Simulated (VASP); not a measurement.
```
Zr S
1.0
     5.45212    0.00000    0.00000
     0.00000    5.45212    0.00000
     0.00000    0.00000    5.45212
Zr S
4 4
Direct
  0.00000 0.00000 0.00000
  0.50000 0.50000 0.00000
  0.50000 0.00000 0.50000
  0.00000 0.50000 0.50000
  0.50000 0.00000 0.00000
  0.00000 0.50000 0.00000
  0.00000 0.00000 0.50000
  0.50000 0.50000 0.50000
```

Space group Fm-3m; computed pressure about −17 GPa in this cell.

Computed with Kohn-Sham DFT of a periodic cell, PBEsol, VASP PAW PBE potentials, recommended (VASP 6.6.1).

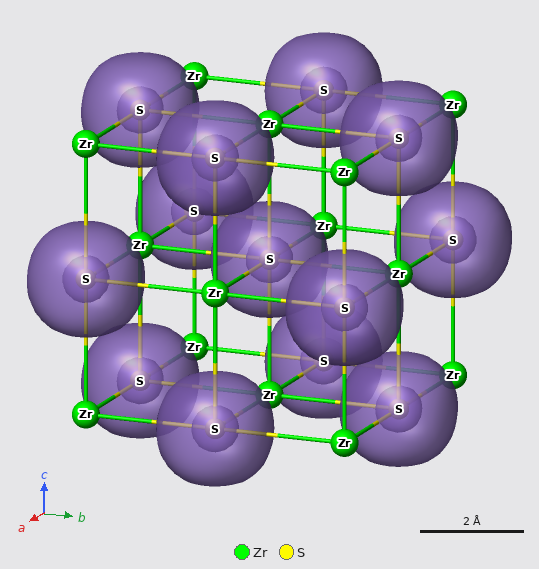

ZrS. Isosurface of the ELF at 0.7 (purple), seen slightly off an axis. Only the valence region is drawn (cores and ρ < 0.01 e/Å³ removed). Sticks mark near contacts.

In a PAW calculation such maps are meaningful between the atoms, not at the nuclei.

**Identify the bonds, lone pairs and shells in this picture.**

The ELF exceeds this value in four regions wrapped around S (the valence shell of each), counted in one cell of 8 atoms. Any copies at cell faces, edges or corners count once. Profiles from the grid: Zr–S (2.73 Å): the ELF peaks at about 0.85 in the valence shell of S, 0.8 Å from its nucleus, and is about 0.25 at the midpoint; no shared electron pair shows on this line.

The PBEsol single point behind this (2 atoms in its input) took 9.9 s of wall time on one MPI rank of Intel Xeon 6975P-C (Granite Rapids). The command was `mpirun -np 1 vasp_std > vasp.out`. The host was shared, so the time is rough.
